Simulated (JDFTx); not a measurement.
# C: 7 runs along one coordinate

System: C (2 atoms in the cell).
Method: Kohn-Sham DFT of a periodic cell, LDA, PseudoDojo-SR-LDA-0.4.1-standard, no spin polarisation (JDFTx 1.7.0 (patched build)).

The 7 runs differ only in the geometry, by an even scaling of the cell at fixed fractional positions. The structure derives from an entry of the Crystallography Open Database.

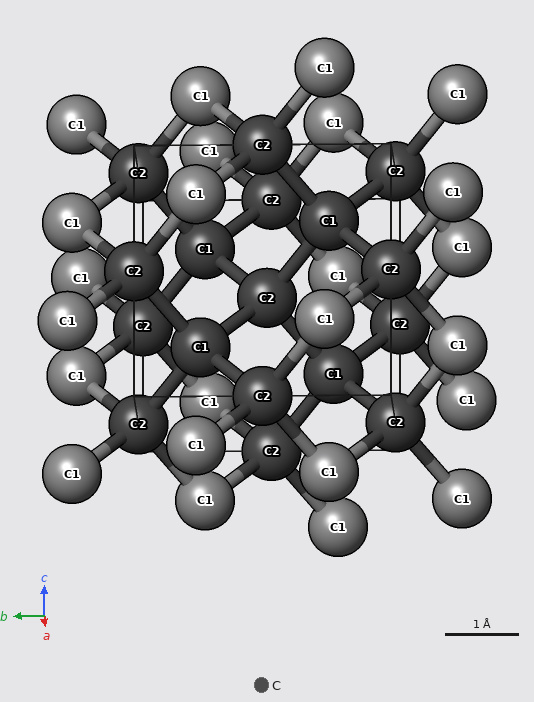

Figure 1. The structure of run 4 (ball-and-stick view of the cell 4 times as large as that of the calculation, set on its symmetry axes, seen at an oblique angle; neighbours outside the cell are drawn fainter; atoms are numbered from 1 in the order of the input). An atom can appear more than once, as a periodic image.

## Input of run 4
```
lattice \
    0.0000000000     3.3700808789     3.3700808789 \
    3.3700808789     0.0000000000     3.3700808789 \
    3.3700808789     3.3700808789     0.0000000000
coords-type Lattice
ion C      0.7500000000     0.7500000000     0.7500000000 1
ion C      0.5000000000     0.5000000000     0.5000000000 1

ion-species pseudo/C.upf
elec-cutoff 41 328
elec-ex-corr lda-PW
kpoint-folding 13 13 13
elec-smearing Gauss 0.00091873305
elec-n-bands 9
electronic-SCF nIterations 100 energyDiffThreshold 1e-09
electronic-minimize nIterations 30 energyDiffThreshold 1e-7
forces-output-coords Cartesian

dump-name run.$VAR
dump End Ecomponents EigStats BandEigs Kpoints Forces Stress
```

Command:
```bash
jdftx -c 1 -i C.in -o C.out
```

Run 5 differs from it as follows:
```diff
-    0.0000000000     3.3700808789     3.3700808789 \
-    3.3700808789     0.0000000000     3.3700808789 \
-    3.3700808789     3.3700808789     0.0000000000
+    0.0000000000     3.3923999456     3.3923999456 \
+    3.3923999456     0.0000000000     3.3923999456 \
+    3.3923999456     3.3923999456     0.0000000000
```

## Results, with one run withheld

```tsv
run	volume per atom (Å³)	free energy per atom, from the lowest run given (meV)	pressure (GPa)	gap on the mesh (eV)
1	5.332	11.29	18.36	4.31
2	5.445	2.01	7.58	4.25
3	5.558	0.00	−2.22	4.20
4	5.672	4.62	−11.13	4.15
5	5.785	?	?	?
6	5.899	31.37	−26.59	4.06
7	6.012	52.46	−33.29	4.01
```

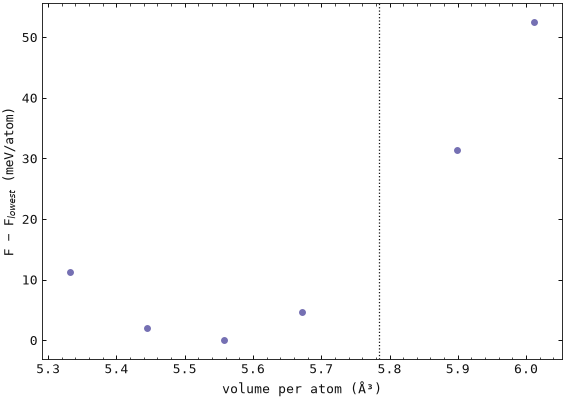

Figure 2. Free energy per atom of the runs given; the dotted line marks run 5.

Estimate the energy of run 5 from the others.

A cubic polynomial in V^(−2/3) (the Birch–Murnaghan form), fitted to the 6 runs given, misses them by at most 0.02 meV per atom. With x = V^(−2/3) − 0.31544 Å⁻², it reads F = 2.9109 − 1474.6 x + 1.7848e+05 x² − 1.2338e+05 x³ (meV per atom). At run 5 it gives 15.18 meV per atom, and the run itself gives 15.26. The slope of the fit gives a pressure −dF/dV of −18.99 GPa there, and the run prints −19.23 GPa. The two needn't agree exactly: the fit is approximate, and the printed stress carries an error of its own. The fit has its minimum at 5.535 Å³ per atom, where V d²F/dV² gives 465 GPa: the bulk modulus at this level, since symmetry fixes the shape and the positions. The gap on the mesh goes, without turning, from 4.31 eV in run 1 to 4.01 eV in run 7; run 5 has 4.10 eV. These are gaps of this functional on this mesh, which can miss the band edges; they aren't the measured gap.

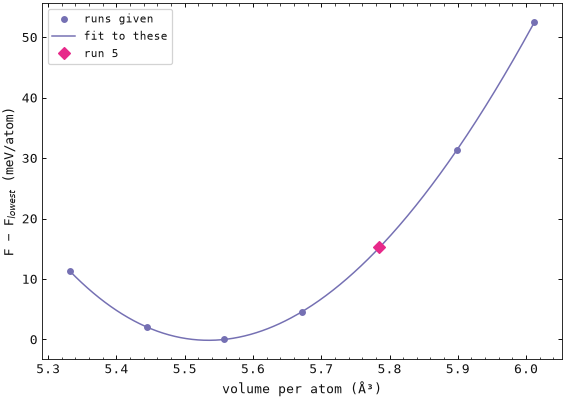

Figure 3. The fit and the withheld run.

## Some lines of the output (run 5)
```
[...]
unit cell volume = 78.082
     Etot =      -11.5114305268766994
        F =      -11.5114305268766994
	HOMO-LUMO gap: +0.150763
	Optical gap  : +0.202248 at state 0 ( [ +0.000000 +0.000000 +0.000000 ] spin 0 )
```

Timing: 7 timed runs behind this (LDA equation of state; inputs of 2 atoms) needed 21 to 27 s of wall time each (median 25 s), on one thread of Intel Xeon Platinum 8259CL (Skylake/Cascade Lake). The hosts were shared with other jobs, which can slow a run.
